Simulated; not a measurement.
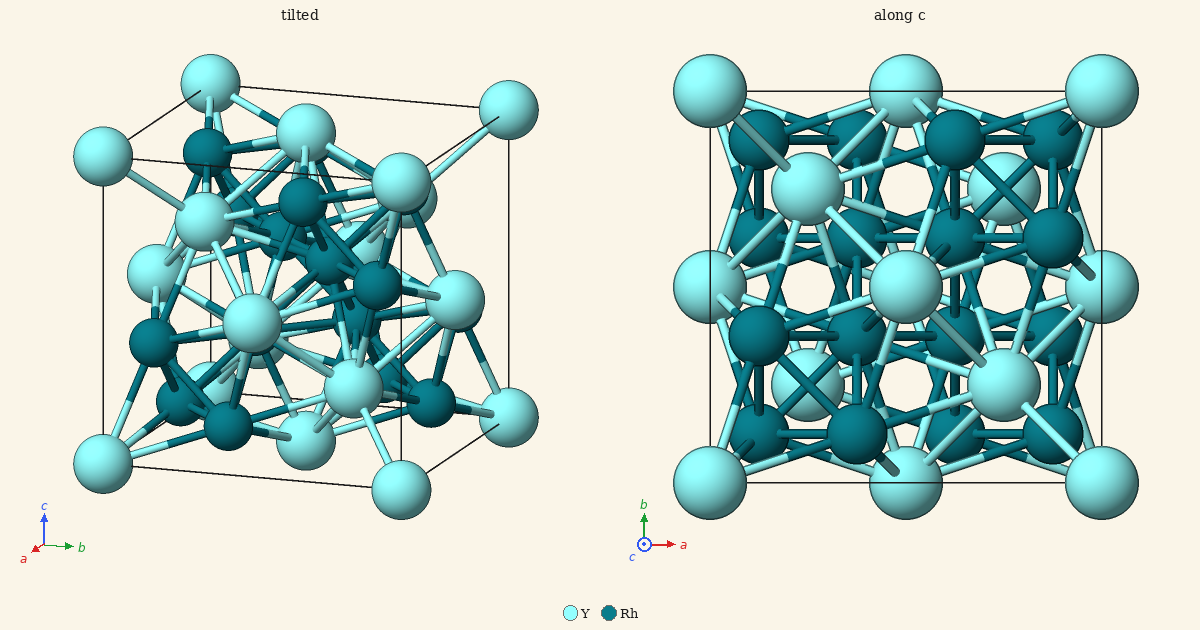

Structure drawing (ball-and-stick), viewed slightly off an axis and along the c axis. The lines enclose the conventional unit cell; boundary atoms appear with their images. Cell: a = 7.55 Å, b = 7.55 Å, c = 7.55 Å, α = 90.00°, β = 90.00°, γ = 90.00°.

Origin of the cell: a structure as deposited in the Crystallography Open Database. Earlier steps of the study may have refined or changed the cell and positions. It went into a calculation with the program.

State composition, symmetry and coordination.

Answer. The structure is one of YRh2. Symmetry: Fd-3m (No. 227), face-centred cubic lattice. This arrangement goes by the name cubic Laves phase (C15, MgCu₂ type). In the cell are 8 Y, 16 Rh, which makes 8 formula units. Y is coordinated by twelve Rh and four Y (about 3.1 Å to Rh, 3.3 Å to Y). Every Rh atom has six Y and six Rh (about 3.1 Å to Y, 2.7 Å to Rh) as neighbours. The bonds build a three-dimensional framework.

Electronic-structure method: unnamed code, DFT PBE, scalar-relativistic, plane waves, PAW. Parameters: plane-wave cutoff 420 eV, k-points about 0.18 Å⁻¹ apart, Gaussian smearing of 0.1 eV, no spin polarisation.

Predict the gap.

Answer. A metal: bands cross the Fermi level.

What charge does Bader's analysis assign to each element?

Answer. Y +1.57 e; Rh -0.78 e.

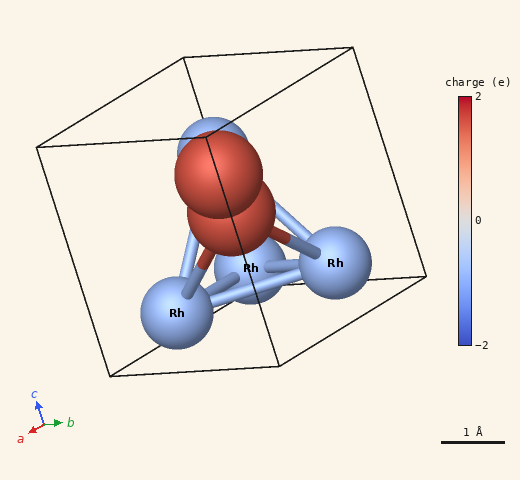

The atoms coloured by those charges. The run's cell of 6 atoms is drawn, so axes and origin can differ from the first picture.

Is this the optimised geometry for these settings?

Answer. Yes. All forces vanish to within 0.01 eV/Å. The pressure is 0.0 GPa, close to zero.

The PBE single point behind this (6 atoms in its input) took 60 s on one thread (processor not recorded). The program was a development build.
